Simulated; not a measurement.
Consider TiAl.

```cif
data_structure
_symmetry_space_group_name_H-M 'P 1'
_symmetry_Int_Tables_number 1
_cell_length_a 5.5063
_cell_length_b 5.5063
_cell_length_c 5.5063
_cell_angle_alpha 109.471
_cell_angle_beta 109.471
_cell_angle_gamma 109.471
_cell_volume 128.52
loop_
_atom_site_label
_atom_site_type_symbol
_atom_site_fract_x
_atom_site_fract_y
_atom_site_fract_z
_atom_site_occupancy
Ti1 Ti 0.00000 0.00000 0.00000 1
Ti2 Ti 0.50000 0.50000 0.00000 1
Ti3 Ti 0.50000 0.00000 0.50000 1
Ti4 Ti 0.00000 0.50000 0.50000 1
Al1 Al 0.50000 0.50000 0.50000 1
Al2 Al 0.00000 0.00000 0.50000 1
Al3 Al 0.00000 0.50000 0.00000 1
Al4 Al 0.50000 0.00000 0.00000 1
```

Space group Pm-3m; a cell that goes back to a database of computed crystals (as listed there, or changed since), not necessarily the ambient phase; computed without spin polarisation.

Method: DFT r2SCAN, scalar-relativistic, plane waves, PAW.

### Predict the valence pseudo-density and electron localisation function between the atoms.

Ti–Al (2.75 Å): ρ is about 0.2 e/Å³ halfway; the ELF is about 0.25 at the midpoint: no localised pair shows between them.

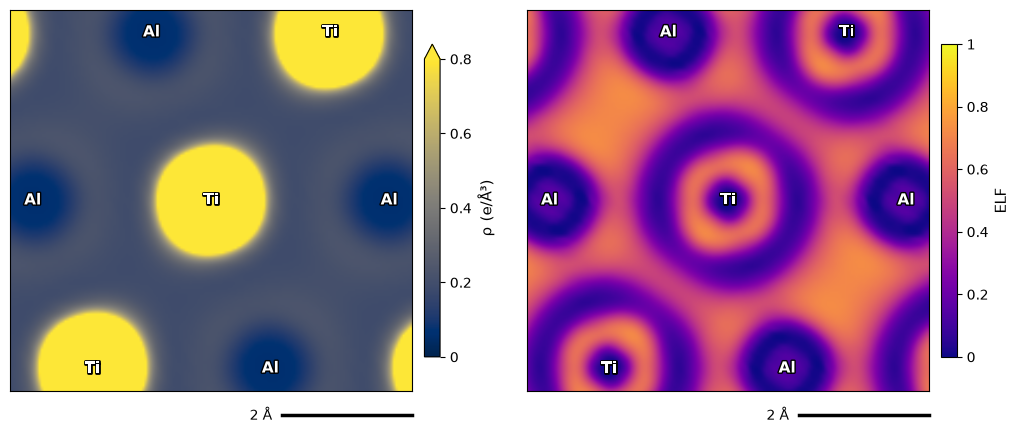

Computed valence pseudo-density and electron localisation function on the (001) plane of the calculation cell, in this order. 

The density is the valence pseudo-density of a PAW calculation; it isn't the true density close to the nuclei.

Timing: a run of the r2SCAN single point behind this (8 atoms in its input) needed 69 s of wall time on one thread of Intel Xeon at 2.5 GHz (Skylake/Cascade Lake), with a peak memory of 0.91 GiB. Launch command: `dft run input.yaml --threads 1 --pin off --max-ram 2560MiB --backend cpu --events-out ev --progress --plain --runs-dir out`. The host was shared, and the program was a development build.
